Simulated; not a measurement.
Start from this file.

```
CELL_PARAMETERS angstrom
2.98436 0.00000 0.00000
0.00000 2.98436 0.00000
0.00000 0.00000 6.12224
ATOMIC_POSITIONS crystal
In 0.00000 0.00000 0.00000
Sb 0.00000 0.00000 0.50000
```

What would you see if this were drawn?

Answer. The structure is one of InSb. The structure has P4/mmm (No. 123) symmetry and a primitive tetragonal lattice. Atoms per cell: 2 (1 In, 1 Sb).

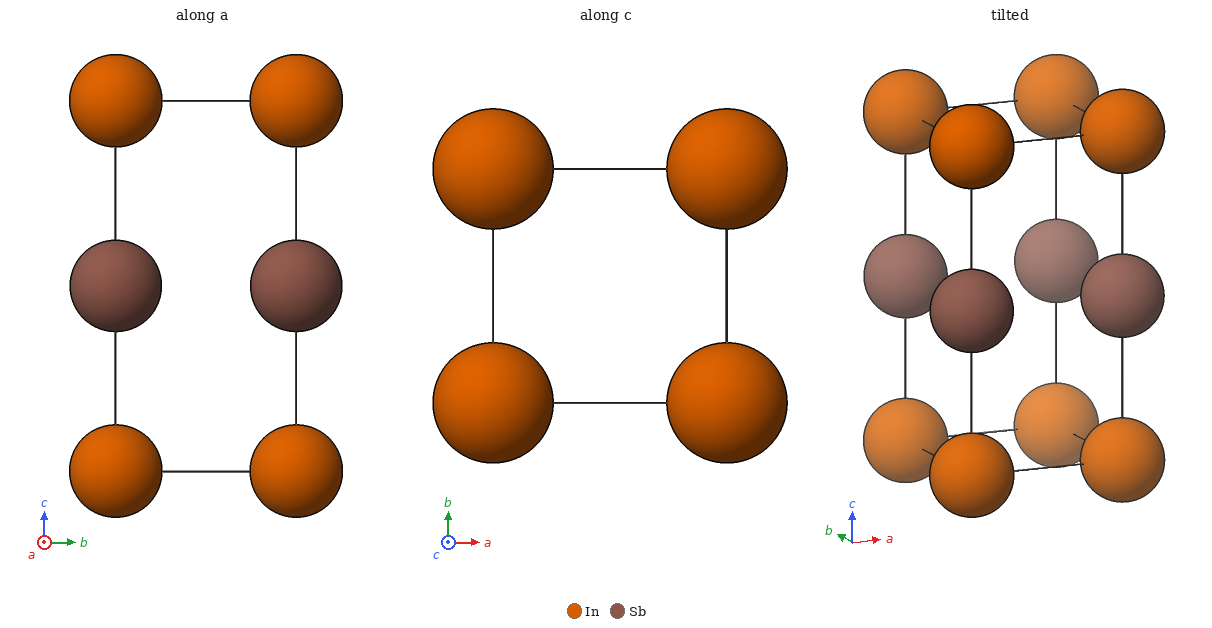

We look at a spheres-only model of the crystal along the a axis, along the c axis and slightly off an axis. The edges of the conventional unit cell are marked. Colours: indium orange, antimony brown.

Starting structure: a structure listed in the Materials Project. The cell was then strained or its atoms displaced on purpose. It went into a calculation with the program.

At this level of theory the cell isn't at rest (compressed, at 5 GPa), so its distances can differ from those at equilibrium, the more so the softer the solid.

The PBE single point behind this (2 atoms in its input) took 25 s of wall time on one thread of AMD EPYC (Zen 3), with a peak memory of 0.48 GiB. The host was shared, and the program was a development build.
